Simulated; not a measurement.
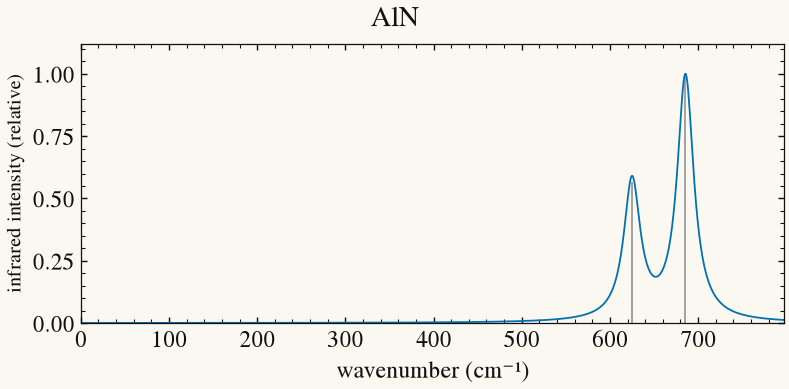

The picture above shows the infrared spectrum of the zone-centre phonons for AlN, space group P6_3mc (No. 186). Lines are broadened by Lorentzians of 23 cm⁻¹ full width; the spectrum is scaled to its strongest line. These are zero-field (TO) frequencies; inactive modes don't show.

The given structure:
```xyz
4
Lattice="3.0910 0.0000 0.0000 -1.5455 2.6769 0.0000 0.0000 0.0000 4.9383" Properties=species:S:1:pos:R:3 pbc="T T T"
Al    0.0000    1.7846    0.0062
Al    1.5455    0.8923    2.4753
N     0.0000    1.7846    1.8951
N     1.5455    0.8923    4.3642
```

Calculation: infrared-active and silent optical phonons at the zone centre of an insulator with atoms at rest in the given cell, intensity summed over the level, zero macroscopic field, imaginary frequencies are negative; PAW. Level: PBEsol, no spin polarisation.

```csv
setting,value
wave cutoff,420 eV
k mesh,12×12×6
occupations,fixed
pressure,5 GPa
```

### Which are the strongest infrared lines?

The strongest infrared line is at 685.7 cm⁻¹, followed by 625.1 (57 % of it).

Time and hardware: the PBEsol phonon run behind this took 68 s on one thread of Intel Xeon 6975P-C (Granite Rapids), with a peak memory of 0.75 GiB. The command was `dft run input.yaml --threads 1 --pin off --max-ram 3072MiB --backend cpu --events-out ev --progress --plain --runs-dir out`. The host was shared with other jobs. The program was a development build.
